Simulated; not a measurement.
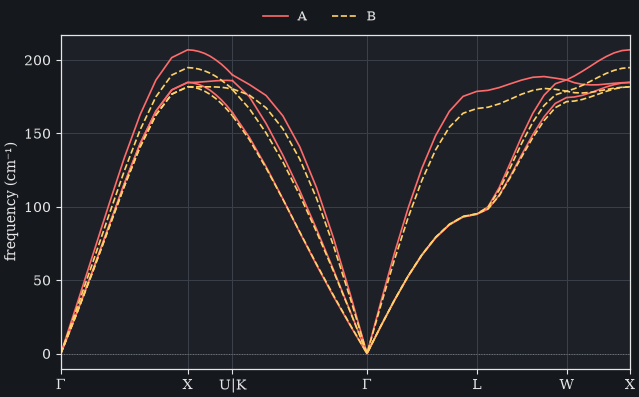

The figure compares two calculations of the phonon dispersion along Γ–X–U|K–Γ–L–W–X. The first is for Ti, space group Fm-3m (No. 225).

The given structure:
```
CELL_PARAMETERS angstrom
0.00000 2.07373 2.07373
2.07373 0.00000 2.07373
2.07373 2.07373 0.00000
ATOMIC_POSITIONS crystal
Ti 0.00000 0.00000 0.00000
```

Method: harmonic phonon frequencies at points of high symmetry, interpolated from the force constants of a q mesh with the long-range term in polar insulators, imaginary frequencies are negative; plane waves with PAW datasets, Γ-centred k mesh. Level: PBE, no spin polarisation.

```csv
setting,value
wave cutoff,420 eV
k mesh,20×20×20
occupations,Fermi–Dirac
smearing width,0.15 eV
volume relative to the relaxed cell,1.02
phonon method,linear response
q mesh,2×2×2
```

In the second, the cell is compressed by 2.0 % in volume, to 17.49 Å³/atom.

Which of A and B is the second calculation, and what did the change do?

Answer. A. The highest frequency on the path rises from 194.8 to 206.9 cm⁻¹ (+6.2 %) and the lowest frequency at U rises from 162.0 to 164.1 cm⁻¹ (+1.3 %). The shift of the highest frequency on the path amounts to a Grüneisen parameter of 3.04.

For both, limits of the calculation: metal sensitive to the k mesh.

Time and hardware: of two timed runs behind this (PBE phonon), the shorter took 89 s of wall time and the longer 91 s, on one thread of Intel Xeon Platinum 8259CL (Skylake/Cascade Lake). Launch command: `dft run input.yaml --threads 1 --pin off --max-ram 3072MiB --backend cpu --events-out ev --progress --plain --runs-dir out`. The hosts were shared, so the times are rough. The program was a development build.
